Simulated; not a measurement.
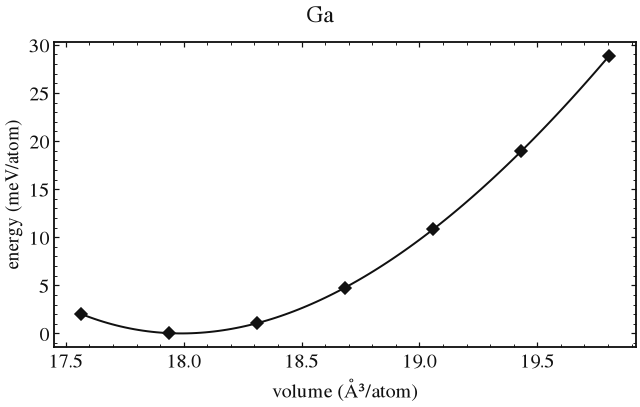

The picture above shows the energy against volume for Ga, space group Cmcm (No. 63).

Starting cell:
```xyz
2
Lattice="1.4500 -4.0650 0.0000 1.4500 4.0650 0.0000 0.0000 0.0000 3.1700" Properties=species:S:1:pos:R:3 pbc="T T T"
Ga    1.4500    2.9837    2.3775
Ga    1.4500   -2.9837    0.7925
```

Computed with an electronic-structure code: plane-wave DFT, no spin polarisation; energies at scaled volumes of the given cell, shape and fractions fixed, counted from the fit's minimum, third-order Birch-Murnaghan fit. Level: PBEsol.

| setting | value |
| --- | --- |
| k mesh | 10×10×8 |
| occupations | Fermi–Dirac |
| smearing width | 0.05 eV |
| potentials | built-in PAW |
| wave cutoff | 420 eV |
| density cutoff | 1680 eV |

This calculation gives: equilibrium volume 17.99 Å³/atom and bulk modulus 61.5 GPa.

Now the level changes from PBEsol to HSE06. The second calculation uses k mesh 6×6×6. Predict the effect.

The equilibrium volume rises from 17.99 to 18.68 Å³/atom (+3.8 %) and the bulk modulus falls from 61.5 to 52.9 GPa (−14 %).

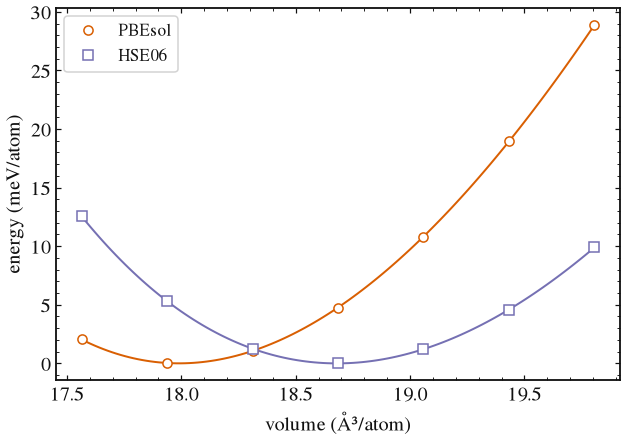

The two results together.

For PBEsol, limits of the calculation: the atomic fractions, and in a volume scan the shape, are frozen while scaling, which makes layered, chain and framework solids too stiff.

For HSE06, limits of the calculation: coarse k mesh; the atomic fractions, and in a volume scan the shape, are frozen while scaling, which makes layered, chain and framework solids too stiff.

V0 and the bulk modulus come from third-order Birch–Murnaghan fits.

Timing: 16 timed runs behind this (inputs of 2 atoms) took 4.4 s to 2.5 min of wall time each (median 17 s), on 1 to 2 threads of AMD EPYC 7R13 (Zen 3) or Intel Xeon at 2.3 GHz, plus one NVIDIA H100 GPU for 7 of the runs. Of these: PBEsol single point (7 runs), 4.4 to 6.5 s each on one thread; HSE06 equation of state, 2.5 min on 2 threads. This isn't a like-for-like benchmark. The hosts were shared, and the program was a development build.
